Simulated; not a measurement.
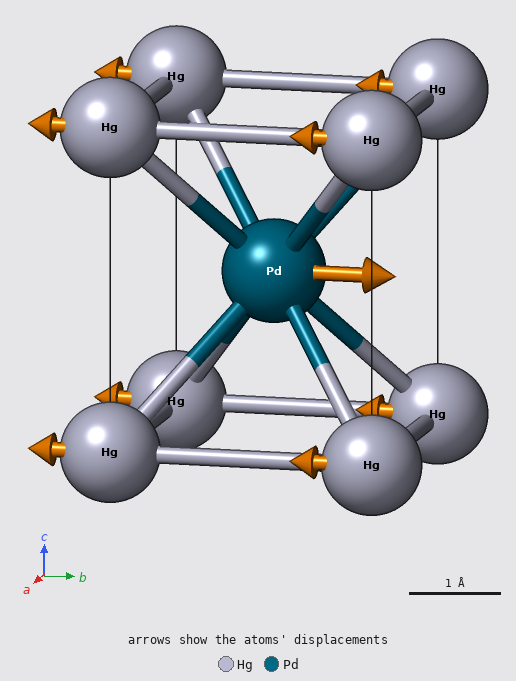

Normal modes of crystalline HgPd, space group P4/mmm (No. 123), at the zone centre. The optical levels lie at 132 (×2), 175 cm⁻¹. One mode is drawn. The orange arrows give the relative displacements of the atoms. A ball-and-stick model of the cell of the calculation, seen slightly off an axis.

The calculation used DFT LDA, scalar-relativistic, plane waves, PAW. Set-up: plane-wave cutoff 420 eV; k-point mesh 14 × 14 × 12; occupations fermi dirac; smearing width 0.15 eV; no spin polarisation.

The frequencies depend somewhat on the k-mesh and the smearing.

Question: Which of these frequencies is the drawn mode's?

Answer: The level at 132 cm⁻¹. This is the E_u mode (doubly degenerate; one member of the set is drawn), the lowest optical level, infrared-active by symmetry. The Pd sublattice moves against the Hg sublattice, along b; the kinetic energy is shared as Pd 65 %, Hg 35 %. The crystal is a metal, so free carriers screen the infrared response.

Time and hardware: a run of the LDA phonon calculation behind this needed 1.8 min on one thread of Arm Neoverse V2, with a peak memory of 1.1 GiB. The host was shared with other jobs. The program was a development build.
